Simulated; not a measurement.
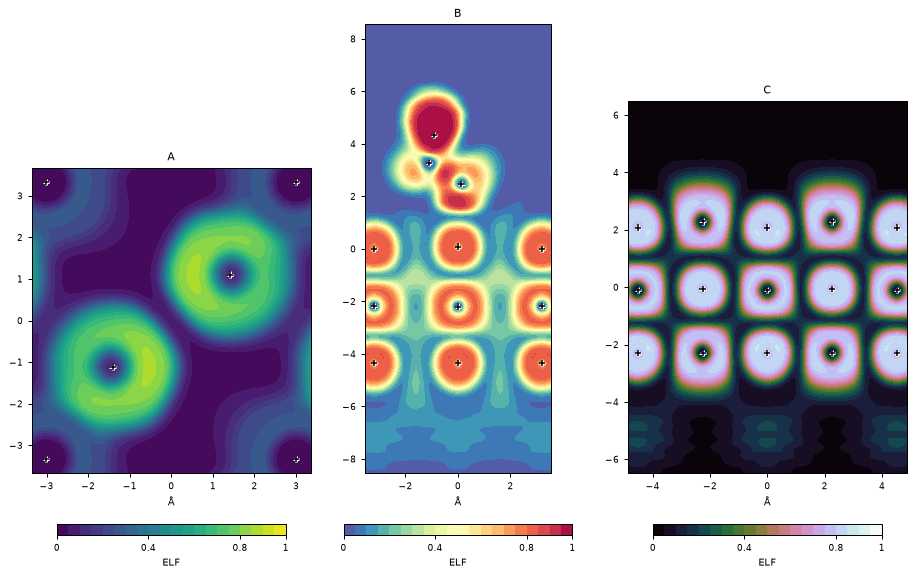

The electron localisation function of 3 systems, each on a plane through atoms (crosses mark nuclei in the plane).

All numbers below come from an electronic-structure code, DFT PBE+D3(BJ), scalar-relativistic, plane waves, PAW.

System 1: SnSe₂, the (110) plane of the conventional cell. Space group P-3m1.

```
Sn Se
1.0
     3.83905    0.00000    0.00000
    -1.91952    3.32471    0.00000
     0.00000    0.00000    6.01163
Sn Se
1 2
Direct
  0.00000 0.00000 0.00000
  0.33333 0.66667 0.26515
  0.66667 0.33333 0.73485
```

System 2: Hf₁₂H₅CN₁₃ (slab), the (100) plane of the calculation cell, a cut from vacuum to vacuum. Relaxed with some atoms or directions held in place (force components of up to 1.3 eV/Å remain).

```xyz
31
Lattice="6.3878 0.0000 0.0000 0.0000 6.3878 0.0000 0.0000 0.0000 24.9220" Properties=species:S:1:pos:R:3 pbc="T T T"
Hf    1.5970    1.5970    8.0000
Hf    1.5970    4.7909    8.0000
Hf    4.7909    1.5970    8.0000
Hf    4.7909    4.7909    8.0000
N     3.1939    3.1939    8.0000
N     3.1939    0.0000    8.0000
N     0.0000    3.1939    8.0000
N     0.0000    0.0000    8.0000
Hf    3.2013    3.1883   10.2367
Hf    3.2005    0.0093   10.2372
Hf    6.3802    3.1883   10.2367
Hf    6.3811    0.0092   10.2372
N     4.7907    4.7920   10.1726
N     4.7909    1.5984   10.1535
N     1.5970    4.7917   10.1896
N     1.5968    1.5990   10.1796
Hf    4.7905    4.7958   12.3536
Hf    4.7909    1.5973   12.4393
Hf    1.5970    4.7932   12.3847
Hf    1.5967    1.6021   12.3670
N     0.0034    6.3863   12.5749
N     0.0043    3.2037   12.5779
N     3.1901    6.3865   12.5746
N     3.1893    3.2035   12.5779
C     4.7898    0.4914   15.6176
N     4.7912    1.7284   14.8116
H     5.6786    6.2910   15.3544
H     3.8984    6.2944   15.3557
H     4.7910    0.6857   16.7010
H     5.6129    2.3027   15.0302
H     3.9694    2.3032   15.0284
```

System 3: HfN (slab), the (110) plane of the calculation cell, a cut from vacuum to vacuum. Relaxed with some atoms or directions held in place (force components of up to 1.2 eV/Å remain).

```yaml
crystal:
  lattice:
    - [6.38781, 0.00000, 0.00000]
    - [0.00000, 6.38781, 0.00000]
    - [0.00000, 0.00000, 20.51687]
  atoms:
    - { symbol: Hf, position: [0.25000, 0.25000, 0.38992] }
    - { symbol: Hf, position: [0.25000, 0.75000, 0.38992] }
    - { symbol: Hf, position: [0.75000, 0.25000, 0.38992] }
    - { symbol: Hf, position: [0.75000, 0.75000, 0.38992] }
    - { symbol: N, position: [0.50000, 0.50000, 0.38992] }
    - { symbol: N, position: [0.50000, 0.00000, 0.38992] }
    - { symbol: N, position: [0.00000, 0.50000, 0.38992] }
    - { symbol: N, position: [0.00000, 0.00000, 0.38992] }
    - { symbol: Hf, position: [0.50000, 0.50000, 0.49900] }
    - { symbol: Hf, position: [0.50000, 0.00000, 0.49900] }
    - { symbol: Hf, position: [0.00000, 0.50000, 0.49900] }
    - { symbol: Hf, position: [0.00000, 0.00000, 0.49900] }
    - { symbol: N, position: [0.75000, 0.75000, 0.49635] }
    - { symbol: N, position: [0.75000, 0.25000, 0.49635] }
    - { symbol: N, position: [0.25000, 0.75000, 0.49635] }
    - { symbol: N, position: [0.25000, 0.25000, 0.49635] }
    - { symbol: Hf, position: [0.75000, 0.75000, 0.60319] }
    - { symbol: Hf, position: [0.75000, 0.25000, 0.60319] }
    - { symbol: Hf, position: [0.25000, 0.75000, 0.60319] }
    - { symbol: Hf, position: [0.25000, 0.25000, 0.60319] }
    - { symbol: N, position: [0.00000, 0.00000, 0.61353] }
    - { symbol: N, position: [0.00000, 0.50000, 0.61353] }
    - { symbol: N, position: [0.50000, 0.00000, 0.61353] }
    - { symbol: N, position: [0.50000, 0.50000, 0.61353] }
```

### Which map belongs to which system?

Panel A is system 1, SnSe₂: the plane holds Sn and Se. Sn–Se (2.73 Å): the ELF is about 0.60 at the midpoint. Panel B is system 2, Hf₁₂H₅CN₁₃: the plane holds Hf, N, C and H. C–H (1.10 Å): the ELF climbs to about 1 towards the hydrogen, as it does in any bond to H: an ordinary covalent bond to hydrogen. Panel C is system 3, HfN: the plane holds Hf and N. Hf–N (2.18 Å): the ELF peaks at about 0.80 in the valence shell of N, 0.6 Å from its nucleus, and is about 0.20 at the midpoint: no localised pair shows between them.

Wall-clock times: PBE+D3(BJ) cell relaxation (3 atoms), 3.5 s; PBE+D3(BJ) relaxation (2 runs, 24 to 31 atoms), 2.2 to 43 min each. They ran on 4 threads of various Arm Neoverse and Intel Xeon processors. Launch command of the longest: `dft run input.yaml --threads 4 --pin off --max-ram 10240MiB --backend cpu --events-out ev --progress --plain --runs-dir out`. This isn't a like-for-like benchmark. The hosts were shared, so the times are rough. The program was a development build.
